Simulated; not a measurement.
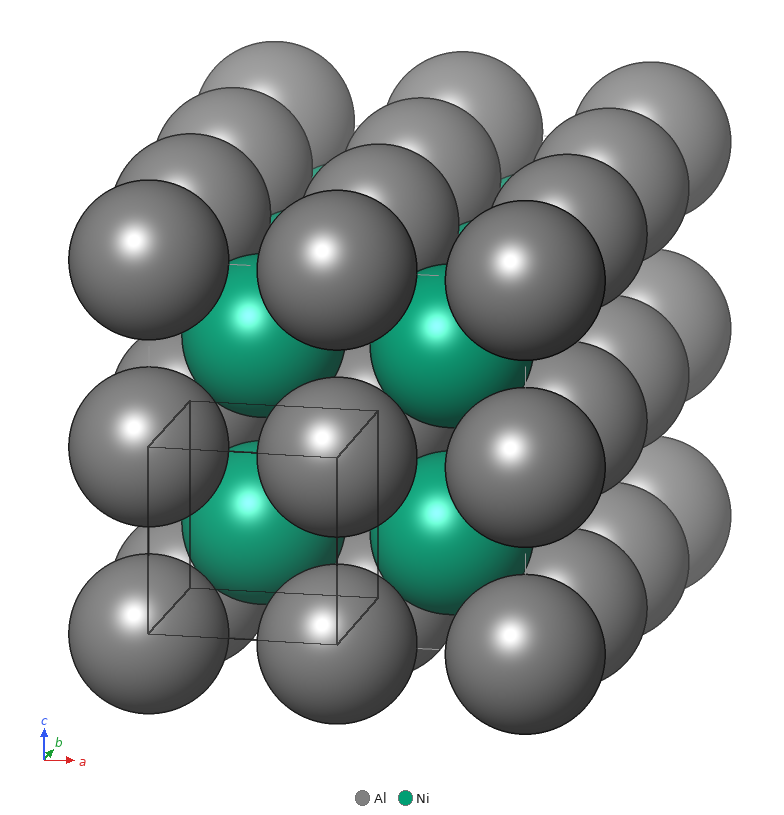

View slightly off an axis, drawn as a space-filling model. The picture spans 2×3×2 cells, one conventional unit cell being drawn with solid lines. Cell: a = 2.893 Å, b = 2.893 Å, c = 2.893 Å, α = 90.00°, β = 90.00°, γ = 90.00°.

- The formula is AlNi.
- It is primitive cubic, space group Pm-3m (No. 221).
- Its structure type: caesium chloride (CsCl, B2) type.
- In the cell are 1 Al, 1 Ni, which makes 1 formula unit.
- About every Al there are eight Ni in a cubic arrangement at about 2.5 Å. Each Ni has eight Al in a cubic arrangement at about 2.5 Å.

It goes back to a structure as deposited in the Crystallography Open Database. Earlier steps of the study may have refined or changed the cell and positions. A calculation with the program used it as input.

Timing: the PBE single point behind this (4 atoms in its input) took 4.7 s of wall time on one thread of Arm Neoverse V2, with a peak memory of 0.37 GiB. The host was shared with other jobs. The program was a development build.
